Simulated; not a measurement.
System: FeSbO₄, space group Cmmm (No. 65).

The given structure:
```yaml
crystal:
  lattice:
    - [3.23634, -3.34885, 0.00000]
    - [3.23634, 3.34885, 0.00000]
    - [0.00000, 0.00000, 3.07511]
  atoms:
    - { symbol: Fe, position: [0.50000, 0.50000, 0.50000] }
    - { symbol: Sb, position: [0.00000, 0.00000, 0.00000] }
    - { symbol: O, position: [0.30264, 0.30264, 0.00000] }
    - { symbol: O, position: [0.69736, 0.69736, 0.00000] }
    - { symbol: O, position: [0.19291, 0.80709, 0.50000] }
    - { symbol: O, position: [0.80709, 0.19291, 0.50000] }
```

One of the inputs:
```
crystal:
  lattice:
    - [3.2363364005, -3.3488517124, 0.0]
    - [3.2363364005, 3.3488517124, 0.0]
    - [0.0, 0.0, 3.07510828]
  atoms:
    - { symbol: Fe, position: [0.5, 0.5, 0.5], spin: 5.0 }
    - { symbol: Sb, position: [0.0, 0.0, 0.0] }
    - { symbol: O, position: [0.30264023, 0.30264023, 0.0] }
    - { symbol: O, position: [0.69735977, 0.69735977, 0.0] }
    - { symbol: O, position: [0.19291241, 0.80708759, 0.5] }
    - { symbol: O, position: [0.80708759, 0.19291241, 0.5] }
basis:
  ecutwfc: 420
kpoints:
  mp_grid: { grid: [8, 8, 12] }
hamiltonian:
  xc: pbe
scf:
  occupations: { method: gaussian, width: 0.1 }
  lower_state_search: "off"
output:
  forces: true
  stress: true
  eigenvalues: true
  populations: true
magnetization:
  spin_polarized: true
```

Command:
```bash
dft run input.yaml --threads 1 --pin off --max-ram 2560MiB --backend cpu --events-out ev --progress --plain --runs-dir out
```

Computed with an electronic-structure code: several magnetic starts of one crystal ranked at fixed atoms, signs over the magnetic atoms (u up, d down); plane-wave DFT of a periodic cell. Level: PBE.

- cell charge: 0 e
- exact exchange fraction: 0
- potentials: PAW default
- wave cutoff: 420 eV
- k mesh: 8x8x12
- occupation rule: Gaussian
- occupation width: 0.1 eV

Predict the energy above the lowest of each magnetic start. The cases: non-magnetic; ferromagnetic; parallel large; parallel small.

Among these starts the lowest are ferromagnetic, parallel large and parallel small, which are equal within what the calculation resolves; non-magnetic is 124 meV/atom higher.

```csv
magnetic start,energy above the lowest (meV/atom),largest site moment (μB),final order
non-magnetic,124,0.000,non-magnetic
ferromagnetic,0,3.687,ferromagnetic
parallel large,0,3.687,ferromagnetic
parallel small,0,3.687,ferromagnetic
```

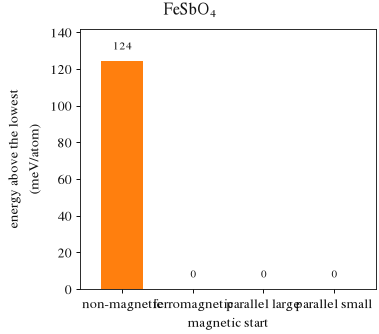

Cost: 4 timed runs behind this (PBE single point; inputs of 6 atoms) needed 20 s to 8.6 min of wall time each, on one thread of Arm Neoverse V1. The hosts were shared with other jobs. The program was a development build.
